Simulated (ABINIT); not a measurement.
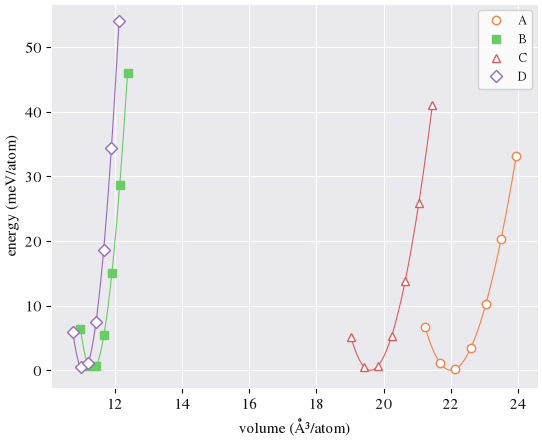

The picture above shows the energy against volume, with one curve for each compound, for BP, GaAs, GaN and GaP (all in space group F-43m (No. 216)). The labels are replaced by letters.

Calculation (ABINIT 10.8.3): plane-wave DFT, no spin polarisation; energies at scaled volumes of the given cell, shape and fractions fixed, counted from the fit's minimum, third-order Birch-Murnaghan fit. Level: LDA-Teter.

occupations Fermi–Dirac; smearing width 0.05 eV; potentials JTH PAW LDA v2.0.

Which letter stands for which compound?

Answer. A: GaAs; B: BP; C: GaP; D: GaN.

Caveats: pressures at fixed basis lie under the slope of the energies; the cutoff is too low for a sound stress, which is left out (GaN).

Time and hardware: 4 timed runs behind this (LDA-Teter equation of state; inputs of 2 atoms) needed 36 s to 1.7 min of wall time each, on one thread of Arm Neoverse V1 or Arm Neoverse V2. The hosts were shared, so the times are rough.
